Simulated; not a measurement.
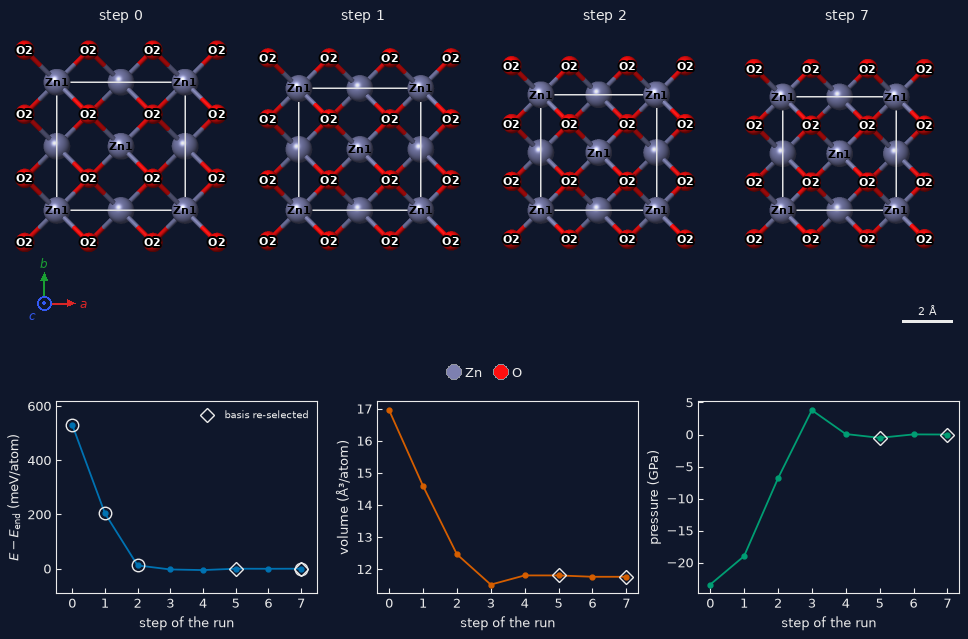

Frames of a relaxation of a crystal of ZnO (a generated structure, set up in F-43m) (coarse preliminary run), marked on the history of the run. Style: ball-and-stick. Shown: the conventional cell (4 times the calculation's cell), along the c axis. Lengths and directions refer to the drawn axes.

Case: Hg → Zn, Te → O on all its sites, cell and atoms relaxed.

Theory: DFT PBEsol, scalar-relativistic, plane waves, PAW. Set-up: plane-wave cutoff 420 eV; k-point mesh 6 × 6 × 6; occupations gaussian; smearing width 0.1 eV; no spin polarisation; cell and atoms relaxed; force threshold 0.05 eV/Å; at most 60 steps.

Describe the path.

No atom moves by more than 0.005 Å relative to the cell. The volume changes by −30.6 %, with a = b = c 5.138 → 4.548 Å (−11.5 %). Near-neighbour distances that change, for instance: Zn1–O2 2.225 → 1.970 Å. The space group stays F-43m (No. 216). Over 5 accepted moves (7 points after the start) the energy falls by 531 meV per atom. All forces vanish by symmetry, so only the cell relaxes. Pressure: −23.44 GPa at the start and 0.00 GPa at the end. At 2 points the geometry stayed and the basis and grid were re-selected for the new cell (energy shift of 5.0 meV per atom at most each time). The run took 5.2 s on 1 thread of AMD EPYC 7R43 64-Core Processor (Zen 3) (shared host), peak memory 0.35 GiB. Energy changes below include the shifts from bases selected anew. From step 0 to 1: volume −13.9 %, energy −327 meV per atom. From step 1 to 2: volume −14.6 %, energy −192 meV per atom. From step 2 to 7: volume −5.6 %, energy −12.1 meV per atom.

```json
{"step": "0", "E − E(0), meV/atom": "0.00", "pressure, GPa": "-23.44", "volume, Å³/atom": "16.956", "note": ""}
{"step": "1", "E − E(0), meV/atom": "-326.58", "pressure, GPa": "-18.99", "volume, Å³/atom": "14.595", "note": ""}
{"step": "2", "E − E(0), meV/atom": "-519.04", "pressure, GPa": "-6.85", "volume, Å³/atom": "12.465", "note": ""}
{"step": "3", "E − E(0), meV/atom": "-533.95", "pressure, GPa": "3.80", "volume, Å³/atom": "11.518", "note": ""}
{"step": "4", "E − E(0), meV/atom": "-536.22", "pressure, GPa": "0.07", "volume, Å³/atom": "11.804", "note": ""}
{"step": "5", "E − E(0), meV/atom": "-531.18", "pressure, GPa": "-0.52", "volume, Å³/atom": "11.804", "note": "same geometry, new basis"}
{"step": "6", "E − E(0), meV/atom": "-531.44", "pressure, GPa": "0.02", "volume, Å³/atom": "11.762", "note": ""}
{"step": "7", "E − E(0), meV/atom": "-531.14", "pressure, GPa": "0.00", "volume, Å³/atom": "11.762", "note": "same geometry, new basis"}
```
